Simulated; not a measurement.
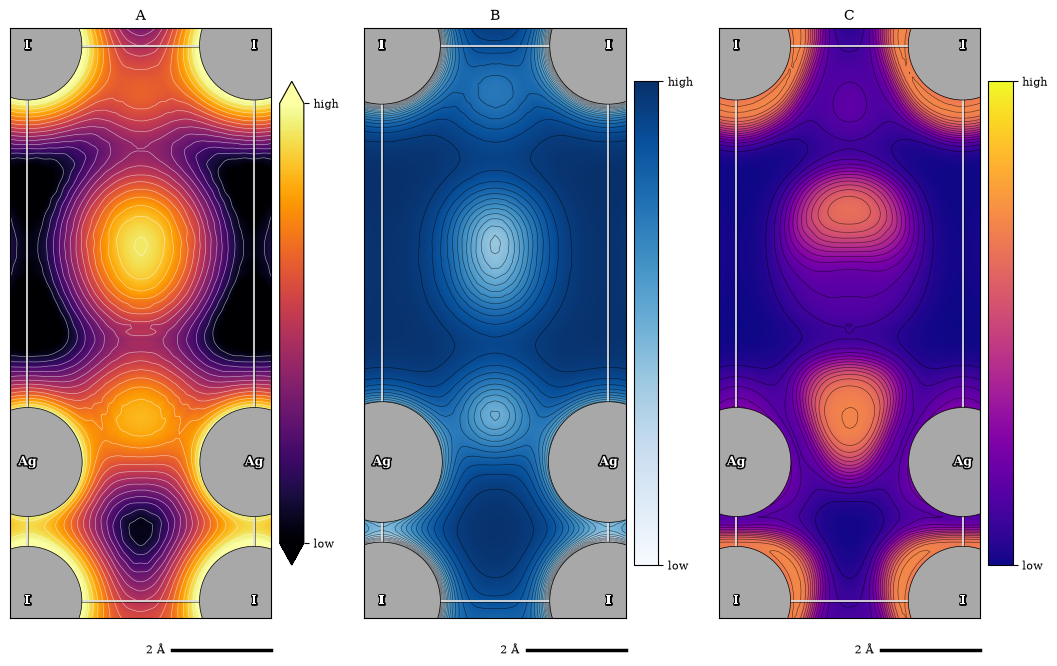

AgI: 3 fields on the (101) plane of the standardised cell, with unlabelled colour scales. Grey discs cover the atomic cores.

Space group P1; changed on purpose from its base cell (atoms moved at random by about 0.05 A); computed pressure about 2 GPa in this cell.

These are results of Kohn-Sham DFT of a periodic cell, PBE, built-in PAW, not measurements.

```yaml
crystal:
  lattice:
    - [6.47300, -3.23650, -3.23650]
    - [0.00000, 3.23650, -3.23650]
    - [0.00000, 3.23650, 3.23650]
  atoms:
    - { symbol: I, position: [0.74668, 0.00000, 0.24982] }
    - { symbol: I, position: [0.24668, 0.50000, 0.24982] }
    - { symbol: Ag, position: [0.98966, 0.00145, 0.98595] }
    - { symbol: Ag, position: [0.48966, 0.50145, 0.98595] }
```

> Which field does each panel show? The fields are: electron localisation function, electrostatic potential energy of an electron and valence pseudo-density.

Panel A: valence pseudo-density. Panel B: electrostatic potential energy of an electron (low next to the atoms, rising into the space between them). Panel C: electron localisation function. From the grid: Ag–I (2.80 Å): ρ is about 0.34 e/Å³ halfway; the ELF is about 0.35 at the midpoint and 0.15 at its lowest between the atoms.

The PBE single point behind this (2 atoms in its input) took 9.2 s of wall time on 2 threads of Intel Xeon Platinum 8488C (Sapphire Rapids), with a peak memory of 0.63 GiB. The command was `dft run input.yaml --threads 2 --pin off --max-ram 5120MiB --backend cpu --events-out ev --progress --plain --runs-dir out`. The host was shared, so the time is rough. The program was a development build.
